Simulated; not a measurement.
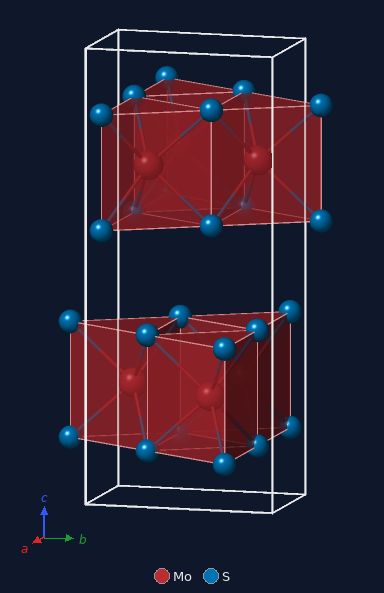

View slightly off an axis, drawn as a polyhedral model. The parallelepiped is the conventional unit cell. Some atoms of the next cells are drawn as well.

MoS₂, space group Cmcm (No. 63), a = 3.173 Å, b = 5.237 Å, c = 12.436 Å, α = 90.00°, β = 90.00°, γ = 90.00°. It goes back to a structure listed in the Materials Project. The cell was then strained or its atoms displaced on purpose. A calculation with the program used it as input.

This one geometry was computed with an electronic-structure code (DFT, plane waves, PAW) at three levels of theory: r2SCAN, PBE and HSE06.

Question: Which level gives the highest pressure at this volume, and what does that say about its equilibrium volume?

Answer: Highest: PBE (7.8 GPa), which points to the largest equilibrium volume. Lowest, with the smallest volume: HSE06 (2.9 GPa). Levels within 0.5 GPa of each other can't be told apart.

Question: How does the band gap change with the level of theory?

Answer: PBE: a gap of 0.97 eV, indirect; r2SCAN: a gap of 1.09 eV, indirect; HSE06: a gap of 1.54 eV, indirect.

Question: Collect the results in a table.

Answer:
| level | cutoff (eV) | k-mesh of the run's cell | gap (eV) | pressure (GPa) |
| --- | --- | --- | --- | --- |
| r2SCAN | 500 | 12×12×2 | 1.09 | 6.7 |
| PBE | 420 | 12×12×2 | 0.97 | 7.8 |
| HSE06 | 420 | 6×6×2 | 1.54 | 2.9 |

Gaps are taken on the k-mesh, the band path or extra points of each run.

Wall times with 6 atoms in the input: PBE single point, 4.7 s; r2SCAN single point, 11 s; HSE06 single point, 68 s. They ran on 4 threads of Arm Neoverse V1. Launch command: `dft run input.yaml --threads 4 --pin off --max-ram 4608MiB --backend cpu --events-out ev --progress --plain --runs-dir out`. This isn't a like-for-like benchmark. The hosts were shared with other jobs. The program was a development build.
